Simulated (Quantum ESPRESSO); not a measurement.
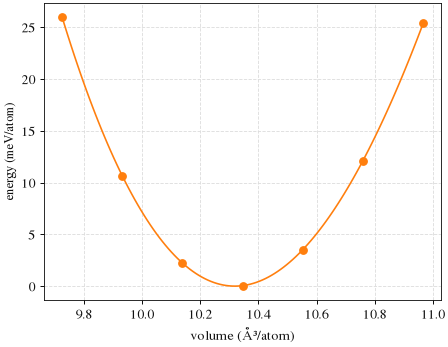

The picture above shows the energy against volume.

Method: plane-wave DFT, no spin polarisation; energies at scaled volumes of the given cell, shape and fractions fixed, counted from the fit's minimum, third-order Birch-Murnaghan fit (Quantum ESPRESSO 7.5). Level: PBE with D3(BJ).

For which of these solids was it computed?
A. ZrN, Fm-3m (No. 225)
B. SiC, F-43m (No. 216)
C. AlAs, F-43m (No. 216)

B, SiC: energy from 0.05 meV/atom to 26.00 meV/atom, V0 10.32 Å³/atom, B0 221 GPa. The others give: ZrN, energy from 0.01 meV/atom to 58.16 meV/atom, V0 11.91 Å³/atom, B0 260 GPa; AlAs, energy from 0.11 meV/atom to 24.16 meV/atom, V0 22.78 Å³/atom, B0 72.7 GPa.

Timing: 3 timed runs behind this (PBE+D3(BJ) equation of state; inputs of 2 atoms) took 87 s to 3.3 min of wall time each, on one thread of Arm Neoverse V1 or Arm Neoverse V2. The hosts were shared with other jobs, which can slow a run.
